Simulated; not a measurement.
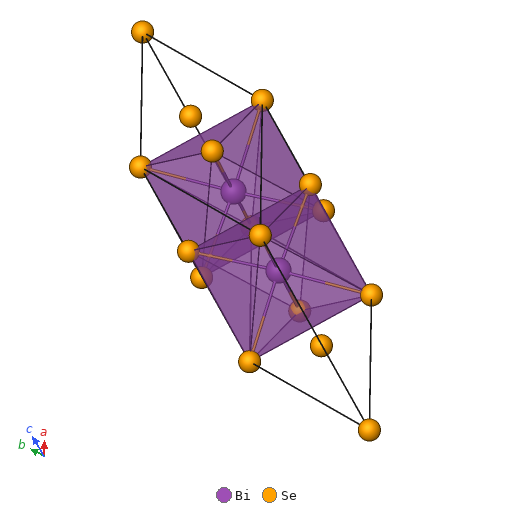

System: Bi₂Se₃, space group R-3m (No. 166). The picture shows the cell.

The given structure:
```
CELL_PARAMETERS angstrom
2.07150 1.19598 9.54533
-2.07150 1.19598 9.54533
0.00000 -2.39196 9.54533
ATOMIC_POSITIONS crystal
Bi 0.40080 0.40080 0.40080
Bi 0.59920 0.59920 0.59920
Se 0.00000 0.00000 0.00000
Se 0.21170 0.21170 0.21170
Se 0.78830 0.78830 0.78830
```

How it was computed, with an electronic-structure code: deformation of a crystal at fixed volume, lengths along the axis scaled against those across it, fractional coordinates fixed, by plane-wave density functional theory with PAW datasets, free energies less that of the undisturbed cell, pressure positive in compression; scalar-relativistic. Level: PBE, no spin polarisation.

- wave cutoff: 420 eV
- k mesh: 12×12×12
- occupations: Gaussian
- smearing width: 0.03 eV
- k shift: (0, 0, 0) (mesh steps)
- start: as given
- path: axial
- axis direction: (0, 0, 1) (Cartesian unit vector)

What does the calculation give for the energy change, pressure and gap on the k mesh against relative axial ratio? The relative axial ratio takes the values 0.80, 0.85, 0.92, 0.96, 1.00, 1.05, 1.10, 1.20, 1.30.

The energy change is 89 meV/atom at relative axial ratio 0.80 and 198 meV/atom at 1.30; the lowest computed point is at relative axial ratio 1.00 (0 meV/atom), in a single well. The pressure goes from 1.335 GPa at relative axial ratio 0.80 to 1.888 GPa at 1.30, not monotonically, with a high of 2.559 GPa at 1.05. The gap on the k mesh is zero at relative axial ratio 0.80, 0.85 and 1.30 and open elsewhere, at most 0.529 eV at 1.10.

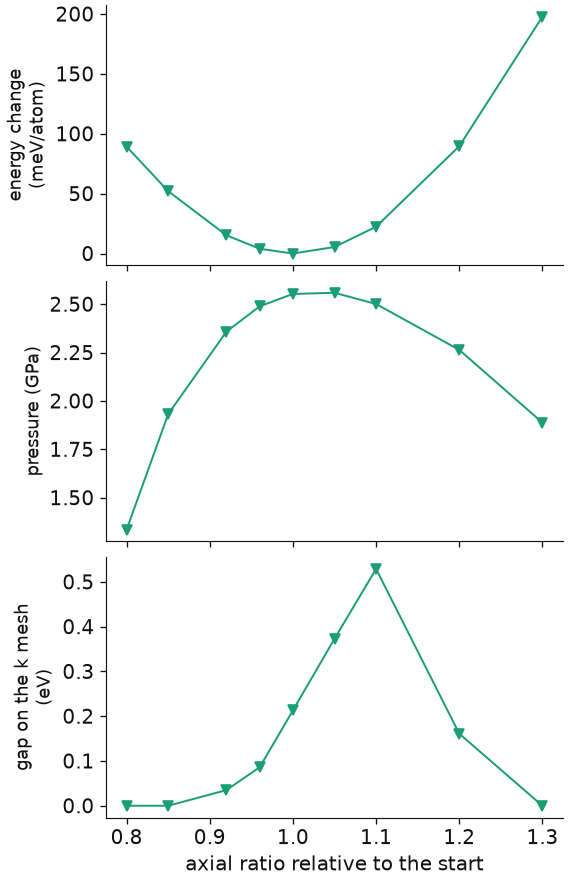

Caveats: gap closes along the scan on a mesh chosen for the insulator; narrow smearing for a metal; reference crystal is not relaxed; the atomic fractions, and in a volume scan the shape, are frozen while scaling, which makes layered, chain and framework solids too stiff.

Time and hardware: 7 of the runs behind this (PBE single point; inputs of 5 atoms) took 30 to 36 s of wall time each (median 32 s), on one thread of Intel Xeon 6975P-C (Granite Rapids). Launch command: `dft run input.yaml --threads 1 --pin off --max-ram 2560MiB --backend cpu --events-out ev --progress --plain --runs-dir out`. The hosts were shared, so the times are rough. The program was a development build.
